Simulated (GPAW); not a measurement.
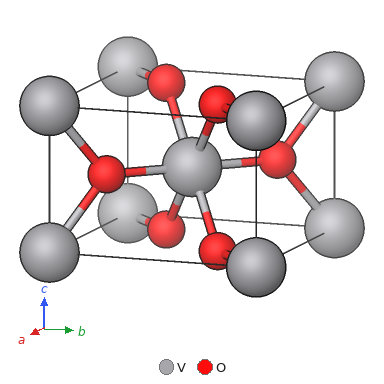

System: VO₂, space group P4_2/mnm (No. 136). The picture shows the conventional cell.

Starting cell:
```
V O
1.0
     4.50720    0.00000    0.00000
     0.00000    4.50720    0.00000
     0.00000    0.00000    3.04445
V O
2 4
Direct
  0.50000 0.50000 0.50000
  0.00000 0.00000 0.00000
  0.20036 0.79964 0.50000
  0.79964 0.20036 0.50000
  0.70036 0.70036 0.00000
  0.29964 0.29964 0.00000
```

Method: PAW DFT in plane waves, on a grid or in atomic orbitals, collinear spins; energies at scaled volumes of the given cell, shape and fractions fixed, counted from the fit's minimum, third-order Birch-Murnaghan fit (GPAW 26.7.0). Level: PBE, collinear spin.

- k mesh: 6×6×9
- occupations: Fermi–Dirac
- smearing width: 0.05 eV
- potentials: GPAW PAW data sets (gpaw data 1.2.1)
- wave cutoff: 800 eV
- program settings: basis pw

Predict the energy and pressure against volume. The volume takes the values 9.69, 9.90, 10.10, 10.31, 10.51, 10.72, 10.93 Å³/atom.

A third-order Birch–Murnaghan fit gives V0 = 10.03 Å³/atom, B0 = 236 GPa and B′ = 4.4. The energy is 9.16 meV/atom at volume 9.69 Å³/atom and 50.50 meV/atom at 10.93 Å³/atom; the lowest computed point is at volume 10.10 Å³/atom (0.35 meV/atom). The pressure falls from 8.66 GPa at volume 9.69 Å³/atom to −16.90 GPa at 10.93 Å³/atom, and changes sign near 10.03 Å³/atom.

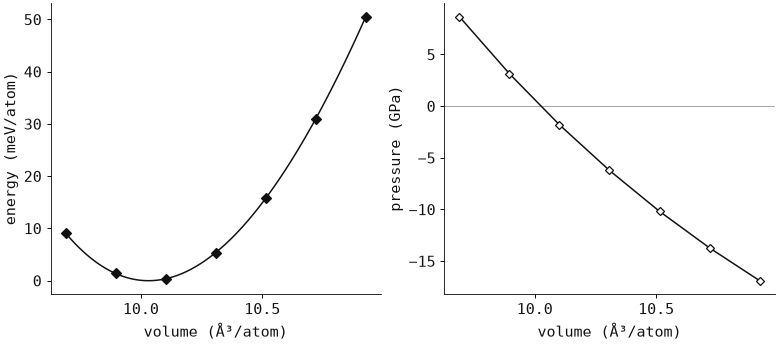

Note: shape and atomic fractions are frozen while scaling, which makes layered, chain and framework solids too stiff.

The PBE equation of state behind this (6 atoms in its input) needed 30 min (wall time) on one thread of Intel Xeon 6975P-C (Granite Rapids). The host was shared with other jobs, which can slow a run.
